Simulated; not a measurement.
The coordinates of a crystal:

```
Sn Se
1.0
     5.80875    0.00000    0.00000
     0.00000    5.80875    0.00000
     0.00000    0.00000    5.80875
Sn Se
4 4
Cartesian
  0.0000 0.0000 0.0000
  0.0000 2.9044 2.9044
  2.9044 0.0000 2.9044
  2.9044 2.9044 0.0000
  2.9044 0.0000 0.0000
  2.9044 2.9044 2.9044
  0.0000 0.0000 2.9044
  0.0000 2.9044 0.0000
```

**Summarise the structure in words.**

The material is SnSe. The space group is Fm-3m (No. 225); the lattice is face-centred cubic. Prototype: rock salt (NaCl type). It has 8 atoms to the cell (4 Sn, 4 Se). The polyhedra are SnSe6 octahedra; they share corners and edges. Sn is linked to six Se in an octahedral arrangement at 2.90 Å. Each Se atom is coordinated by six Sn in an octahedral arrangement at 2.90 Å. The bonds build a three-dimensional framework.

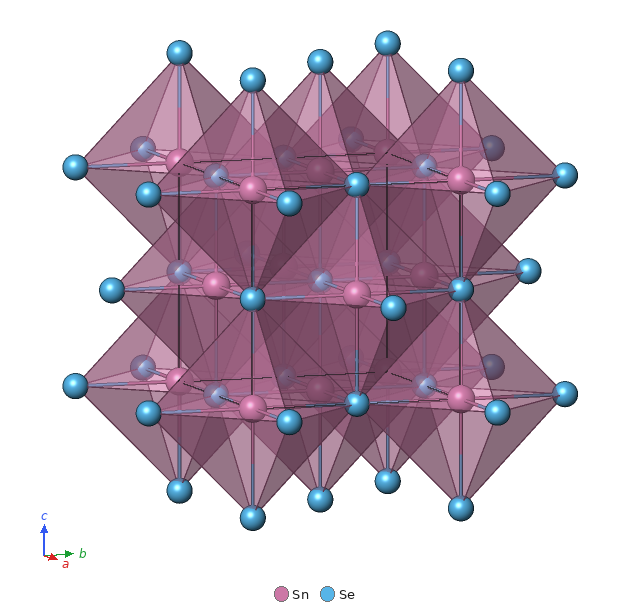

The figure gives a polyhedral picture of the atoms, viewed slightly off an axis. One conventional unit cell is framed, with atoms on its boundary repeated. Some neighbours outside the box are added. Colours: tin pink, selenium blue.

The initial geometry was a structure based on an entry of the Crystallography Open Database. The cell was then strained or its atoms displaced on purpose. It went into a calculation with the program.

At this level of theory the run's own cell isn't at rest (compressed, at 8 GPa), so its distances can differ from those at equilibrium, the more so the softer the solid.

Timing: the PBE single point behind this (2 atoms in its input) needed 1.8 s of wall time on one thread of Intel Xeon 6975P-C (Granite Rapids), with a peak memory of 0.41 GiB. Launch command: `dft run input.yaml --threads 1 --pin off --max-ram 2560MiB --backend cpu --events-out ev --progress --plain --runs-dir out`. The host was shared, and the program was a development build.
